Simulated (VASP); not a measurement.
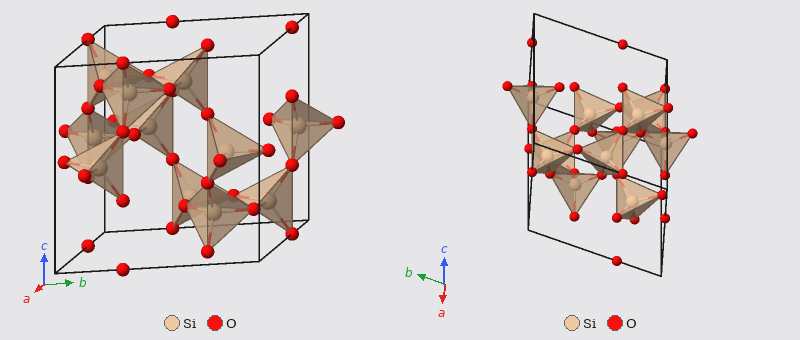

Polyhedra are drawn about Si (bonds: O–Si below 1.8 Å); other atoms are plain spheres. Two views of the same piece.

SiO₂ (space group R32, No. 155): coordinates from a relaxation with VASP Kohn-Sham DFT of a periodic cell, LDA, VASP PAW LDA potentials, recommended (VASP).

> What figure surrounds each Si atom, and what does it share with the other drawn polyhedra?

Si: SiO4 tetrahedron, sharing corners with four neighbours.

> What is the connectivity of the polyhedra: isolated, groups, chains, layers or framework?

They form a three-dimensional framework of corner-sharing tetrahedra.

> Give the Qⁿ label of each tetrahedral site (n: corners shared with another such tetrahedron).

Qⁿ labels: Si Q⁴.

Timing: the LDA cell relaxation behind this (9 atoms in its input) took 2.1 min on 4 MPI ranks of Intel Xeon Platinum 8488C (Sapphire Rapids). Command: `mpirun -np 4 vasp_std > vasp.out`. The host was shared, so the time is rough.
